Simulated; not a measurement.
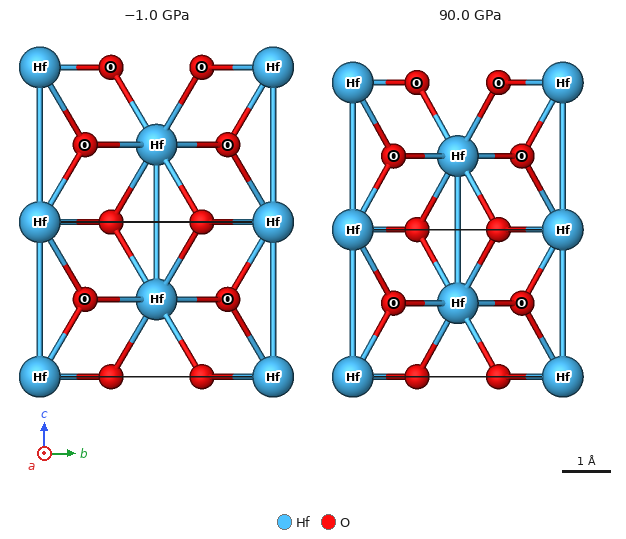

Crystalline HfO$_{2}$ (set up in P4_2/mnm), relaxed (cell and atoms) at several target pressures. The picture shows the first and the last member. Style: ball-and-stick. Shown: the cell of the calculation, repeated 1 × 1 × 2 with one cell outlined, along the a axis.

Computed with an electronic-structure code: DFT PBE, scalar-relativistic, plane waves, PAW. Set-up: plane-wave cutoff 420 eV; k-point mesh 6 × 6 × 8; occupations gaussian; smearing width 0.02 eV; no spin polarisation; cell and atoms relaxed; force threshold 0.008 eV/Å.

```csv
pressure (GPa),volume (Å³/atom),a (Å),c (Å),band gap (eV)
−1.0,12.917,4.890,3.241,3.89
0.0,12.853,4.880,3.238,3.90
1.0,12.791,4.871,3.234,3.92
4.0,12.615,4.845,3.225,3.96
12.0,12.196,4.781,3.202,4.07
25.0,11.644,4.694,3.171,4.25
50.0,?,?,?,?
90.0,9.943,4.400,3.082,4.63
```

Estimate the missing row from the others, and compare with the calculation.

Answer. Murnaghan's form V = V₀(1 + B′P/B₀)^(−1/B′), with V₀ = 12.853 Å³ from the row at zero pressure, fits the other rows with B₀ = 208 GPa and B′ = 3.76 (largest miss 0.004 Å³). At 50.0 GPa it gives 12.853 × (1 + 3.76 × 50.0/208)^(−1/3.76) = 10.830 Å³ per atom. The calculation gives 10.843 Å³/atom (a = 4.561 Å, c = 3.127 Å). The estimate is 0.013 Å³/atom too low. For the gap a parabola through the rows 12.0, 25.0, 90.0 gives 4.50 eV, and the calculation 4.55 eV (semilocal gaps, lower than measured ones as a rule). From the first member to the last: Hf–Hf 3.819 → 3.472 Å, Hf–O 2.111 → 1.904 Å, Hf–Hf 3.241 → 3.082 Å.

The whole series:

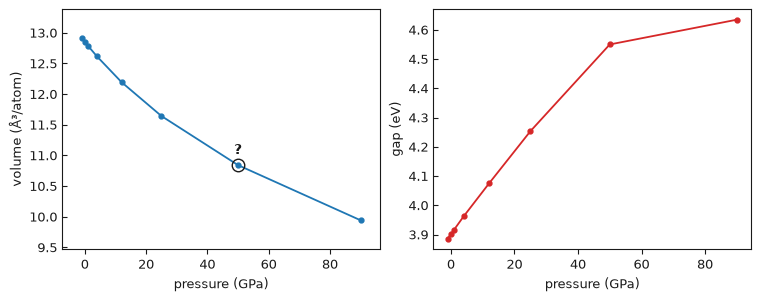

Time and hardware: 8 of the runs behind this (inputs of 6 atoms) took 42 to 69 s of wall time each (median 63 s), on one thread of Arm Neoverse V1 or Intel Xeon Platinum 8375C (Ice Lake). For example: PBE cell relaxation, 42 s. Launch command: `dft run input.yaml --threads 1 --pin off --max-ram 2560MiB --backend cpu --events-out ev --progress --plain --runs-dir out`. The hosts were shared, so the times are rough. The program was a development build.
